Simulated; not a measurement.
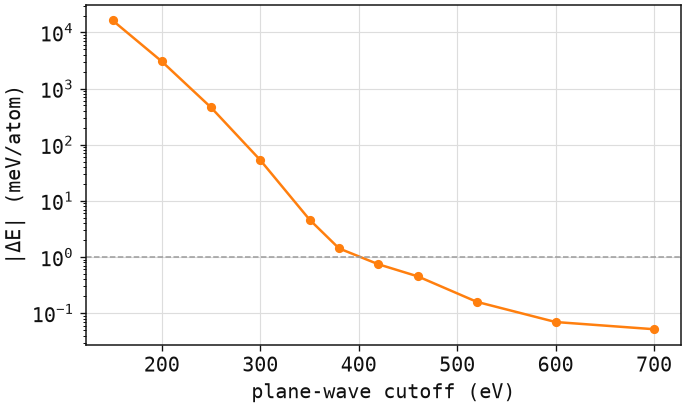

Scan of the plane-wave cutoff (density cutoff scaled with it).
GeS2 (P4_2/nmc, 6 atoms in the cell); the program, DFT PBE, scalar-relativistic, plane waves, PAW; 8×8×4 k-mesh, Gaussian smearing of 0.02 eV.
ΔE is the free energy less its value at the largest setting, 850 eV.
Dashed lines or grey bands mark the tolerance: 1 meV/atom.
The atoms sit off their equilibrium sites.
Values: 150 eV, 200 eV, 250 eV, 300 eV, 350 eV, 380 eV, 420 eV, 460 eV, 520 eV, 600 eV, 700 eV and 850 eV.

From which setting is the free energy converged to 1 meV/atom?

Answer. The free energy is within 1 meV/atom of the largest setting's value from 420 eV on. It is off by 16000 meV/atom at 150 eV, 53 meV/atom at 300 eV and 1.4 meV/atom at 380 eV (always above it). The smaller bases give higher energies, which fall towards the limit as the basis grows.

Cost: 12 timed runs behind this (PBE single point; inputs of 6 atoms) took 2.2 to 21 s of wall time each (median 6.4 s), on one thread of Intel Xeon 6975P-C (Granite Rapids) or Intel Xeon Platinum 8488C (Sapphire Rapids). The hosts were shared with other jobs. The program was a development build.
